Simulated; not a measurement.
Given this structure:

```cif
data_structure
_symmetry_space_group_name_H-M 'I -4 m 2'
_symmetry_Int_Tables_number 119
_cell_length_a 4.9371
_cell_length_b 4.9371
_cell_length_c 6.8158
_cell_angle_alpha 90.000
_cell_angle_beta 90.000
_cell_angle_gamma 90.000
_cell_volume 166.13
loop_
_atom_site_label
_atom_site_type_symbol
_atom_site_symmetry_multiplicity
_atom_site_Wyckoff_symbol
_atom_site_fract_x
_atom_site_fract_y
_atom_site_fract_z
_atom_site_occupancy
Hg1 Hg 2 a 0.00000 0.00000 0.00000 1
Te1 Te 2 d 0.00000 0.50000 0.75000 1
```

### Summarise the structure in words.

The material is HgTe. Symmetry: I-4m2 (No. 119), body-centred tetragonal lattice. One cell contains 2 Hg, 2 Te, 4 atoms in all. About every Hg there are four Te in a tetrahedral arrangement at 3.00 Å. Te is coordinated by four Hg in a tetrahedral arrangement at 3.00 Å. The bonds build a three-dimensional framework.

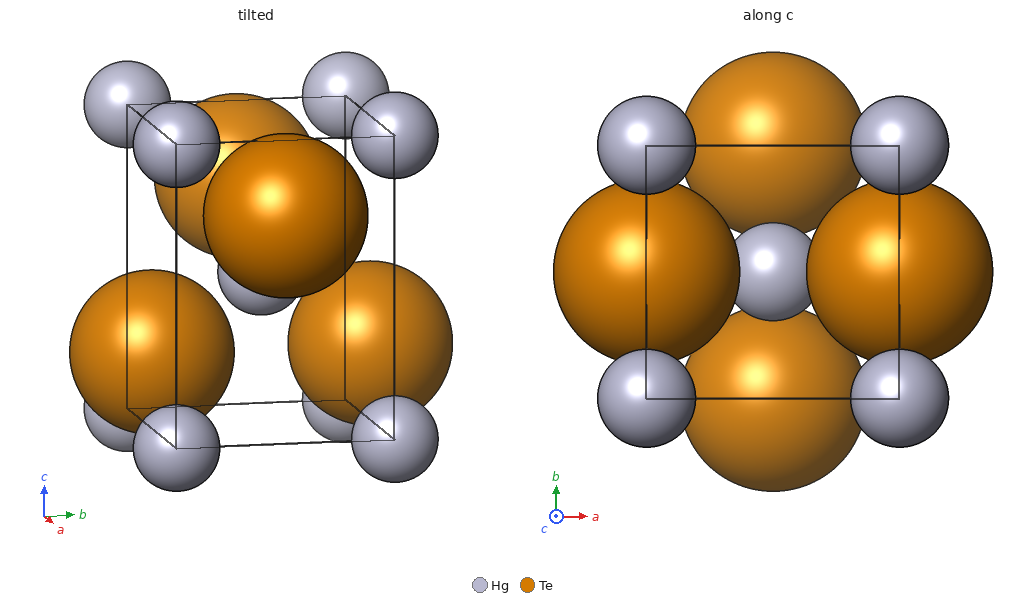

Structure drawing (space-filling), viewed slightly off an axis and along the c axis. The lines enclose the conventional unit cell; boundary atoms appear with their images.

The structure comes from a structure as deposited in the Crystallography Open Database. The cell was then strained or its atoms displaced on purpose. A calculation with the program used it as input.

Run time: a run of the PBE single point behind this (2 atoms in its input) needed 9.8 s of wall time on 2 threads of AMD EPYC 9R45 (Zen 5), with a peak memory of 0.87 GiB. The command was `dft run input.yaml --threads 2 --pin off --max-ram 5120MiB --backend cpu --events-out ev --progress --plain --runs-dir out`. The host was shared with other jobs. The program was a development build.
